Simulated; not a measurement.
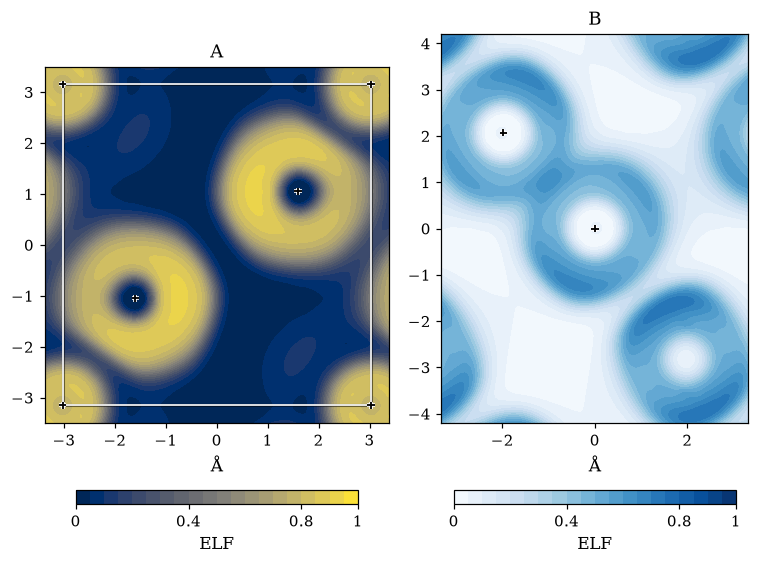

The electron localisation function of 2 systems, each on a plane through atoms (crosses mark nuclei in the plane).

All numbers below come from Kohn-Sham DFT of a periodic cell, PBEsol, built-in PAW.

System 1: HfS₂, the (110) plane of the conventional cell. Space group P-3m1; a cell that goes back to a database of computed crystals (as listed there, or changed since), not necessarily the ambient phase.

```
Hf S
1.0
     3.63966    0.00000    0.00000
    -1.81983    3.15204    0.00000
     0.00000    0.00000    6.05556
Hf S
1 2
Direct
  0.00000 0.00000 0.00000
  0.33333 0.66667 0.23605
  0.66667 0.33333 0.76395
```

System 2: Te, the (110) plane of the conventional cell. Space group P3₁21.

```cif
data_structure
_symmetry_space_group_name_H-M 'P 1'
_symmetry_Int_Tables_number 1
_cell_length_a 4.4540
_cell_length_b 4.4540
_cell_length_c 5.9240
_cell_angle_alpha 90.000
_cell_angle_beta 90.000
_cell_angle_gamma 120.000
_cell_volume 101.78
loop_
_atom_site_label
_atom_site_type_symbol
_atom_site_fract_x
_atom_site_fract_y
_atom_site_fract_z
_atom_site_occupancy
Te1 Te 0.73100 0.73100 0.00000 1
Te2 Te 0.00000 0.26900 0.66667 1
Te3 Te 0.26900 0.00000 0.33333 1
```

**Match each panel to its system.**

Panel A is system 1, HfS₂: the plane holds Hf and S. Hf–S (2.54 Å): the ELF peaks at about 0.85 in the valence shell of S, 0.8 Å from its nucleus, and is about 0.40 at the midpoint. Panel B is system 2, Te: the plane holds Te. Te–Te (2.86 Å): the ELF peaks at about 0.65 between the atoms.

Cost: of two timed runs behind this (PBEsol band structure; inputs of 3 atoms), the shorter needed 8.9 s of wall time and the longer 19 s, on 2 threads of Intel Xeon at 2.5 GHz (Skylake/Cascade Lake). Launch command: `dft run input.yaml --threads 2 --pin off --max-ram 5632MiB --backend cpu --events-out ev --progress --plain --runs-dir out`. The hosts were shared with other jobs. The program was a development build.
